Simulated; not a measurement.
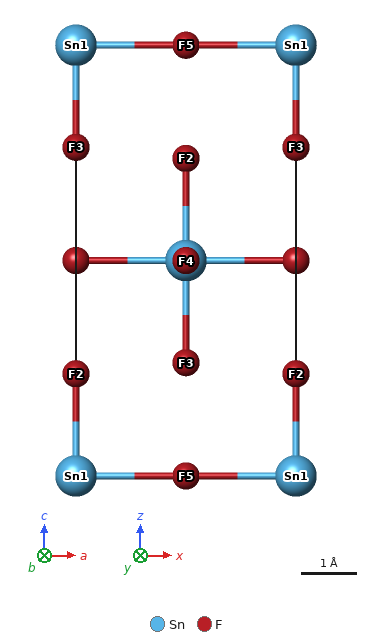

Energy scan for crystalline SnF$_{4}$ (I4/mmm), in which the ratio of the cell's length along z to its lengths across, counted as 1 for the reference, is changed at fixed volume (a c/a path), with the atoms kept at their fractional coordinates. x, y and z are the Cartesian axes of the input. The picture shows the reference cell. The picture is a ball-and-stick view of the conventional cell (2 times the calculation's cell), seen along the b axis. Lengths and directions refer to the drawn axes.

These are results of an electronic-structure code, DFT PBEsol, scalar-relativistic, plane waves, PAW, not measurements. (plane-wave cutoff 420 eV; k-point mesh 10 × 10 × 10; occupations gaussian; smearing width 0.05 eV; no spin polarisation). Energies (free energies at the smearing named) are counted from the cell as listed in its source, which wasn't relaxed.

```
CELL_PARAMETERS angstrom
-2.02500 2.02500 3.96500
2.02500 -2.02500 3.96500
2.02500 2.02500 -3.96500
ATOMIC_POSITIONS crystal
Sn 0.00000 0.00000 0.00000
F 0.23700 0.23700 0.00000
F 0.76300 0.76300 0.00000
F 0.50000 0.00000 0.50000
F 0.00000 0.50000 0.50000
```

What energies does the calculation give (the relative ratio: 0.85, 0.92, 0.96, 1.00, 1.05, 1.10, 1.20)?

Answer.
| axial ratio over its reference value | ΔE (meV/atom) |
| --- | --- |
| 0.85 | 319 |
| 0.92 | 77 |
| 0.96 | 17 |
| 1.00 | 0 |
| 1.05 | 26 |
| 1.10 | 93 |
| 1.20 | 325 |

The lowest computed point lies at the relative ratio 1.00 (0 meV/atom). The unrelaxed reference is under a pressure of 4.1 GPa. The distortion keeps the space group I4/mmm. At the relative ratio 1.20 the cell of the drawing goes a 4.050 → 3.811 Å, b 4.050 → 3.811 Å, c 7.930 → 8.955 Å.

The computed profile:

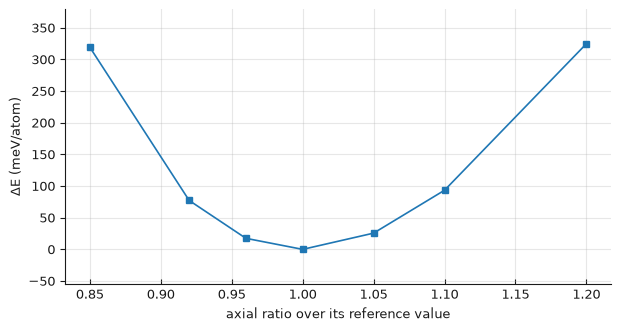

Run times: 7 of the runs behind this (PBEsol single point; inputs of 5 atoms) took 4.3 to 5.1 s of wall time each (median 4.5 s), on one thread (processor not recorded). Launch command: `dft run input.yaml --threads 1 --pin off --max-ram 1228MiB --backend cpu --events-out ev --progress --plain --runs-dir out`. The program was a development build.
